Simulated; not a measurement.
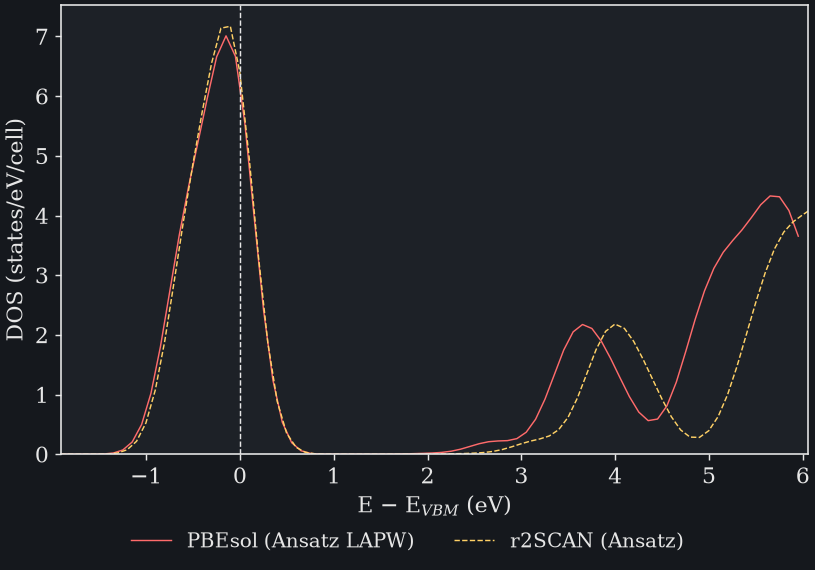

Total densities of states of antifluorite-type K₂Se, space group Fm-3m (No. 225), 3 atoms in the primitive cell (cubic a = 7.676 Å), by two methods on the same cell. The DOS curves are built from the levels of the k mesh with Gaussians 0.55 eV wide, which also blur the band edges; ripples of that width can come from the mesh. Each is counted from its own valence-band top.

### What changes from one method to the other?

PBEsol (LAPW) gives a gap of 2.06 eV and r2SCAN gives a gap of 2.55 eV.

Settings. PBEsol (LAPW): all-electron LAPW, no spin polarisation, no spin-orbit coupling, 6×6×6 k mesh, Fermi-Dirac smearing of 0.05 eV. r2SCAN: built-in PAW, no spin polarisation, no spin-orbit coupling, 6×6×6 k mesh, 500 eV cutoff, Fermi-Dirac smearing of 0.05 eV.

Gaps are the smallest over all k points computed. The two runs differ in basis as well. Spin-orbit coupling is left out, which matters for Se. LDA, GGA and most meta-GGA functionals understate gaps. r2SCAN: the PAW data sets were made with another functional.

Wall time of the runs with 3 atoms in the input: PBEsol band structure, 6.1 s on 2 threads of Arm Neoverse V1; r2SCAN band structure, 16 s on 2 threads of Intel Xeon Platinum 8375C (Ice Lake). The times give a sense of scale, and aren't a controlled comparison. The hosts were shared with other jobs. The program was a development build.
